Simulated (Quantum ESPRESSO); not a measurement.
**Projected density-of-states run, with input and output: NiSi2 (part 1 of 2)**

System: NiSi2 (Fm-3m, 3 atoms in the cell).
Method: Kohn-Sham DFT of a periodic cell, PBEsol, GBRV 1.5 PBEsol, spin-polarised (Quantum ESPRESSO 7.5).

The structure derives from an entry of the Crystallography Open Database.

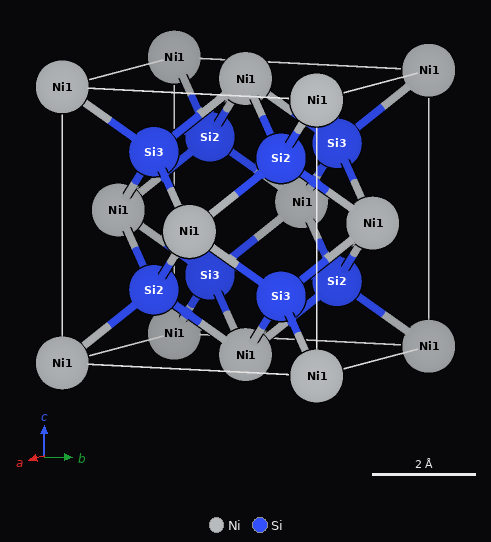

Fig. 1: The input geometry (ball-and-stick view of the cell 4 times as large as that of the calculation, set on its symmetry axes, seen slightly off an axis; atoms are numbered from 1 in the order of the input). An atom can appear more than once, as a periodic image. Near neighbours in the periodic cell (some may lie outside the picture): Ni has 8 Si at 2.34 Å; Si has 4 Ni at 2.34 Å.

**Input file**
```
&CONTROL
  calculation = 'scf'
  prefix = 'pwscf'
  outdir = './tmp'
  pseudo_dir = './pseudo'
  tprnfor = .true.
  tstress = .true.
  disk_io = 'low'
/
&SYSTEM
  ibrav = 0
  nat = 3
  ntyp = 2
  ecutwfc = 45
  ecutrho = 360
  nbnd = 23
  occupations = 'smearing'
  smearing = 'fd'
  degauss = 0.00367493
  nspin = 2
  starting_magnetization(1) = 0.0556
  starting_magnetization(2) = 0
/
&ELECTRONS
  conv_thr = 6d-10
  electron_maxstep = 120
  mixing_beta = 0.3
/
ATOMIC_SPECIES
Ni    58.6934 ni_pbesol_v1.4.uspp.F.UPF
Si    28.0850 si_pbesol_v1.uspp.F.UPF
CELL_PARAMETERS bohr
   0.0000000000    5.1079297149    5.1079297149
   5.1079297149    0.0000000000    5.1079297149
   5.1079297149    5.1079297149    0.0000000000
ATOMIC_POSITIONS bohr
Ni     0.0000000000    0.0000000000    0.0000000000
Si     7.6618945723    7.6618945723    7.6618945723
Si     2.5539648574    2.5539648574    2.5539648574
K_POINTS automatic
6 6 6 0 0 0
```

**File nscf.in**
```
&CONTROL
  calculation = 'nscf'
  prefix = 'pwscf'
  outdir = './tmp'
  pseudo_dir = './pseudo'
  disk_io = 'low'
/
&SYSTEM
  ibrav = 0
  nat = 3
  ntyp = 2
  ecutwfc = 45
  ecutrho = 360
  nbnd = 23
  occupations = 'tetrahedra_opt'
  nspin = 2
  starting_magnetization(1) = 0.0556
  starting_magnetization(2) = 0
/
&ELECTRONS
  conv_thr = 1d-08
  electron_maxstep = 120
  mixing_beta = 0.3
  startingwfc = 'random'
/
ATOMIC_SPECIES
Ni    58.6934 ni_pbesol_v1.4.uspp.F.UPF
Si    28.0850 si_pbesol_v1.uspp.F.UPF
CELL_PARAMETERS bohr
   0.0000000000    5.1079297149    5.1079297149
   5.1079297149    0.0000000000    5.1079297149
   5.1079297149    5.1079297149    0.0000000000
ATOMIC_POSITIONS bohr
Ni     0.0000000000    0.0000000000    0.0000000000
Si     7.6618945723    7.6618945723    7.6618945723
Si     2.5539648574    2.5539648574    2.5539648574
K_POINTS automatic
9 9 9 0 0 0
```

**File projwfc.in**
```
&PROJWFC
  prefix = 'pwscf'
  outdir = './tmp'
  filpdos = 'p'
  Emin = -2
  Emax = 23
  DeltaE = 0.05
/
```

Run on 2 threads of Arm Neoverse V2, 24 GiB of memory available, shared host.

Launched with:
```bash
OMP_NUM_THREADS=1 mpirun -n 2 pw.x -nk 2 -in pw.in > pw.out
OMP_NUM_THREADS=1 mpirun -n 2 pw.x -nk 2 -in nscf.in > nscf.out
OMP_NUM_THREADS=1 mpirun -n 1 projwfc.x -in projwfc.in > projwfc.out
```

**Log**
```
This program is part of the open-source Quantum ESPRESSO suite
     for quantum simulation of materials; please cite
         "P. Giannozzi et al., J. Phys.:Condens. Matter 21 395502 (2009);
         "P. Giannozzi et al., J. Phys.:Condens. Matter 29 465901 (2017);
         "P. Giannozzi et al., J. Chem. Phys. 152 154105 (2020);
          URL
     in publications or presentations arising from this work. More details at

     Message from routine setup:
     using ibrav=0 with symmetry is DISCOURAGED, use correct ibrav instead

     K-points division:     npool     =       2
     Subspace diagonalization in iterative solution of the eigenvalue problem:
     a serial algorithm will be used

     G-vector sticks info
     --------------------
     sticks:   dense  smooth     PW     G-vecs:    dense   smooth      PW
     Sum        1285     649    199                30731    10969    1893

     Using Slab Decomposition

     bravais-lattice index     =            0
     lattice parameter (alat)  =       7.2237  a.u.
     unit-cell volume          =     266.5414 (a.u.)^3
     number of atoms/cell      =            3
     number of atomic types    =            2
     number of electrons       =        26.00
     number of Kohn-Sham states=           23
     kinetic-energy cutoff     =      45.0000  Ry
     charge density cutoff     =     360.0000  Ry
     scf convergence threshold =      6.0E-10
     mixing beta               =       0.3000
     number of iterations used =            8  plain     mixing
     Exchange-correlation= SLA  PW   PSX  PSC
                           (   1   4  10   8   0   0   0)

     celldm(1)=   7.223703  celldm(2)=   0.000000  celldm(3)=   0.000000
     celldm(4)=   0.000000  celldm(5)=   0.000000  celldm(6)=   0.000000

     crystal axes: (cart. coord. in units of alat)
               a(1) = (   0.000000   0.707107   0.707107 )
               a(2) = (   0.707107   0.000000   0.707107 )
               a(3) = (   0.707107   0.707107   0.000000 )

     reciprocal axes: (cart. coord. in units 2 pi/alat)
               b(1) = ( -0.707107  0.707107  0.707107 )
               b(2) = (  0.707107 -0.707107  0.707107 )
               b(3) = (  0.707107  0.707107 -0.707107 )

     PseudoPot. # 1 for Ni read from file:
     ni_pbesol_v1.4.uspp.F.UPF
     Pseudo is Ultrasoft + core correction, Zval = 18.0
     Generated by new atomic code, or converted to UPF format
     Using radial grid of  865 points,  6 beta functions with:
                l(1) =   0
                l(2) =   0
                l(3) =   1
                l(4) =   1
                l(5) =   2
                l(6) =   2
     Q(r) pseudized with 10 coefficients,  rinner =    0.980   0.980   0.980
                                                       0.980   0.980

     PseudoPot. # 2 for Si read from file:
     si_pbesol_v1.uspp.F.UPF
     Pseudo is Ultrasoft + core correction, Zval =  4.0
     Generated by new atomic code, or converted to UPF format
     Using radial grid of  899 points,  6 beta functions with:
                l(1) =   0
                l(2) =   0
                l(3) =   1
                l(4) =   1
                l(5) =   2
                l(6) =   2
     Q(r) pseudized with  8 coefficients,  rinner =    0.900   0.900   0.900
                                                       0.900   0.900

     atomic species   valence    mass     pseudopotential
     Ni               18.00    58.69340     Ni( 1.00)
     Si                4.00    28.08500     Si( 1.00)

     Starting magnetic structure
     atomic species   magnetization
     Ni              0.056
     Si              0.000

     48 Sym. Ops., with inversion, found

   Cartesian axes

     site n.     atom                  positions (alat units)
         1        Ni     tau(   1) = (   0.0000000   0.0000000   0.0000000  )
         2        Si     tau(   2) = (   1.0606602   1.0606602   1.0606602  )
         3        Si     tau(   3) = (   0.3535534   0.3535534   0.3535534  )

     number of k points=    16  Fermi-Dirac smearing, width (Ry)=  0.0037
                       cart. coord. in units 2pi/alat
        k(    1) = (   0.0000000   0.0000000   0.0000000), wk =   0.0046296
        k(    2) = (   0.1178511   0.1178511  -0.1178511), wk =   0.0370370
        k(    3) = (   0.2357023   0.2357023  -0.2357023), wk =   0.0370370
        k(    4) = (  -0.3535534  -0.3535534   0.3535534), wk =   0.0185185
        k(    5) = (   0.2357023   0.0000000  -0.0000000), wk =   0.0277778
        k(    6) = (   0.3535534   0.1178511  -0.1178511), wk =   0.1111111
        k(    7) = (  -0.2357023  -0.4714045   0.4714045), wk =   0.1111111
        k(    8) = (  -0.1178511  -0.3535534   0.3535534), wk =   0.1111111
        k(    9) = (   0.0000000  -0.2357023   0.2357023), wk =   0.0555556
        k(   10) = (   0.4714045   0.0000000  -0.0000000), wk =   0.0277778
        k(   11) = (  -0.1178511  -0.5892557   0.5892557), wk =   0.1111111
        k(   12) = (  -0.0000000  -0.4714045   0.4714045), wk =   0.0555556
        k(   13) = (  -0.7071068   0.0000000   0.0000000), wk =   0.0138889
        k(   14) = (  -0.2357023  -0.4714045   0.7071068), wk =   0.1111111
        k(   15) = (  -0.1178511  -0.3535534   0.5892557), wk =   0.1111111
        k(   16) = (  -0.7071068   0.2357023   0.0000000), wk =   0.0555556

     Dense  grid:    30731 G-vectors     FFT dimensions: (  45,  45,  45)

     Smooth grid:    10969 G-vectors     FFT dimensions: (  32,  32,  32)

     Check: negative core charge=   -0.000002
     Generating pointlists ...
     new r_m :   0.2526 (alat units)  1.8247 (a.u.) for type    1
     new r_m :   0.2526 (alat units)  1.8247 (a.u.) for type    2

     Initial potential from superposition of free atoms

     starting charge      23.9987, renormalised to      26.0000
     Starting wfcs are   21 randomized atomic wfcs +    2 random wfcs

     Self-consistent Calculation

     iteration #  1     ecut=    45.00 Ry     beta= 0.30
     Davidson diagonalization with overlap
     ethr =  1.00E-02,  avg # of iterations =  5.4

     total energy              =    -345.74466564 Ry
     estimated scf accuracy    <      51.24722661 Ry

     total magnetization       =     0.04 Bohr mag/cell
     absolute magnetization    =     0.10 Bohr mag/cell

     iteration #  2     ecut=    45.00 Ry     beta= 0.30
     Davidson diagonalization with overlap
     ethr =  1.00E-02,  avg # of iterations =  3.0

     total energy              =    -362.16995533 Ry
     estimated scf accuracy    <      18.09085303 Ry

     total magnetization       =     0.01 Bohr mag/cell
     absolute magnetization    =     0.04 Bohr mag/cell

     iteration #  3     ecut=    45.00 Ry     beta= 0.30
     Davidson diagonalization with overlap
     ethr =  1.00E-02,  avg # of iterations =  2.0

     total energy              =    -362.37244111 Ry
     estimated scf accuracy    <       3.97278985 Ry

     total magnetization       =     0.01 Bohr mag/cell
     absolute magnetization    =     0.08 Bohr mag/cell

     iteration #  4     ecut=    45.00 Ry     beta= 0.30
     Davidson diagonalization with overlap
     ethr =  1.00E-02,  avg # of iterations =  1.1

     total energy              =    -362.49628885 Ry
     estimated scf accuracy    <       1.05304191 Ry

     total magnetization       =     0.02 Bohr mag/cell
     absolute magnetization    =     0.12 Bohr mag/cell

     iteration #  5     ecut=    45.00 Ry     beta= 0.30
     Davidson diagonalization with overlap
     ethr =  4.05E-03,  avg # of iterations =  1.0

     total energy              =    -362.12799276 Ry
     estimated scf accuracy    <       0.64330610 Ry

     total magnetization       =     0.08 Bohr mag/cell
     absolute magnetization    =     0.17 Bohr mag/cell

     iteration #  6     ecut=    45.00 Ry     beta= 0.30
     Davidson diagonalization with overlap
     ethr =  2.47E-03,  avg # of iterations =  2.5

     total energy              =    -362.39766974 Ry
     estimated scf accuracy    <       0.79359249 Ry

     total magnetization       =     0.02 Bohr mag/cell
     absolute magnetization    =     0.08 Bohr mag/cell

     iteration #  7     ecut=    45.00 Ry     beta= 0.30
     Davidson diagonalization with overlap
     ethr =  2.47E-03,  avg # of iterations =  1.0

     total energy              =    -362.39804839 Ry
     estimated scf accuracy    <       0.78889714 Ry

     total magnetization       =     0.02 Bohr mag/cell
     absolute magnetization    =     0.08 Bohr mag/cell

     iteration #  8     ecut=    45.00 Ry     beta= 0.30
     Davidson diagonalization with overlap
     ethr =  2.47E-03,  avg # of iterations =  1.0

     total energy              =    -362.39057633 Ry
     estimated scf accuracy    <       0.79499587 Ry

     total magnetization       =     0.02 Bohr mag/cell
     absolute magnetization    =     0.07 Bohr mag/cell

     iteration #  9     ecut=    45.00 Ry     beta= 0.30
     Davidson diagonalization with overlap
     ethr =  2.47E-03,  avg # of iterations =  1.0

     total energy              =    -362.53429663 Ry
     estimated scf accuracy    <       0.70188377 Ry

     total magnetization       =     0.02 Bohr mag/cell
     absolute magnetization    =     0.07 Bohr mag/cell

     iteration # 10     ecut=    45.00 Ry     beta= 0.30
     Davidson diagonalization with overlap
     ethr =  2.47E-03,  avg # of iterations =  1.0

     total energy              =    -362.62240863 Ry
     estimated scf accuracy    <       3.61427808 Ry

     total magnetization       =     0.01 Bohr mag/cell
     absolute magnetization    =     0.06 Bohr mag/cell

     iteration # 11     ecut=    45.00 Ry     beta= 0.30
     Davidson diagonalization with overlap
     ethr =  2.47E-03,  avg # of iterations =  1.0

     total energy              =    -362.33295690 Ry
     estimated scf accuracy    <       3.58380365 Ry

     total magnetization       =     0.01 Bohr mag/cell
     absolute magnetization    =     0.05 Bohr mag/cell

     iteration # 12     ecut=    45.00 Ry     beta= 0.30
     Davidson diagonalization with overlap
     ethr =  2.47E-03,  avg # of iterations =  1.2

     total energy              =    -362.18109497 Ry
     estimated scf accuracy    <       1.03043257 Ry

     total magnetization       =    -0.01 Bohr mag/cell
     absolute magnetization    =     0.04 Bohr mag/cell

     iteration # 13     ecut=    45.00 Ry     beta= 0.30
     Davidson diagonalization with overlap
     ethr =  2.47E-03,  avg # of iterations =  1.1

     total energy              =    -362.30678898 Ry
     estimated scf accuracy    <       0.08375099 Ry

     total magnetization       =    -0.01 Bohr mag/cell
     absolute magnetization    =     0.05 Bohr mag/cell

     iteration # 14     ecut=    45.00 Ry     beta= 0.30
     Davidson diagonalization with overlap
     ethr =  3.22E-04,  avg # of iterations =  1.6

     total energy              =    -362.31353137 Ry
     estimated scf accuracy    <       0.02046311 Ry

     total magnetization       =     0.00 Bohr mag/cell
     absolute magnetization    =     0.01 Bohr mag/cell

     iteration # 15     ecut=    45.00 Ry     beta= 0.30
     Davidson diagonalization with overlap
     ethr =  7.87E-05,  avg # of iterations =  1.3

     total energy              =    -362.30114324 Ry
     estimated scf accuracy    <       0.03698698 Ry

     total magnetization       =     0.00 Bohr mag/cell
     absolute magnetization    =     0.01 Bohr mag/cell

     iteration # 16     ecut=    45.00 Ry     beta= 0.30
     Davidson diagonalization with overlap
     ethr =  7.87E-05,  avg # of iterations =  1.2

     total energy              =    -362.30469590 Ry
     estimated scf accuracy    <       0.00350228 Ry

     total magnetization       =     0.01 Bohr mag/cell
     absolute magnetization    =     0.01 Bohr mag/cell

     iteration # 17     ecut=    45.00 Ry     beta= 0.30
     Davidson diagonalization with overlap
     ethr =  1.35E-05,  avg # of iterations =  2.3

     total energy              =    -362.30207442 Ry
     estimated scf accuracy    <       0.02642539 Ry

     total magnetization       =    -0.01 Bohr mag/cell
     absolute magnetization    =     0.01 Bohr mag/cell

     iteration # 18     ecut=    45.00 Ry     beta= 0.30
     Davidson diagonalization with overlap
     ethr =  1.35E-05,  avg # of iterations =  2.0

     total energy              =    -362.30405574 Ry
     estimated scf accuracy    <       0.00041407 Ry

     total magnetization       =    -0.00 Bohr mag/cell
     absolute magnetization    =     0.01 Bohr mag/cell

     iteration # 19     ecut=    45.00 Ry     beta= 0.30
     Davidson diagonalization with overlap
     ethr =  1.59E-06,  avg # of iterations =  1.6

     total energy              =    -362.30416630 Ry
     estimated scf accuracy    <       0.00004239 Ry

     total magnetization       =     0.00 Bohr mag/cell
     absolute magnetization    =     0.00 Bohr mag/cell

     iteration # 20     ecut=    45.00 Ry     beta= 0.30
     Davidson diagonalization with overlap
     ethr =  1.63E-07,  avg # of iterations =  2.0

     total energy              =    -362.30400811 Ry
     estimated scf accuracy    <       0.00088556 Ry

     total magnetization       =     0.00 Bohr mag/cell
     absolute magnetization    =     0.00 Bohr mag/cell

     iteration # 21     ecut=    45.00 Ry     beta= 0.30
     Davidson diagonalization with overlap
     ethr =  1.63E-07,  avg # of iterations =  2.0

     total energy              =    -362.30409822 Ry
     estimated scf accuracy    <       0.00001203 Ry

     total magnetization       =     0.00 Bohr mag/cell
     absolute magnetization    =     0.01 Bohr mag/cell
```

Timing: the Quantum ESPRESSO run behind this (3 atoms in its input) took 38 s (wall time) on 2 MPI ranks of Arm Neoverse V2. The machine was shared with other jobs, which can slow a run.
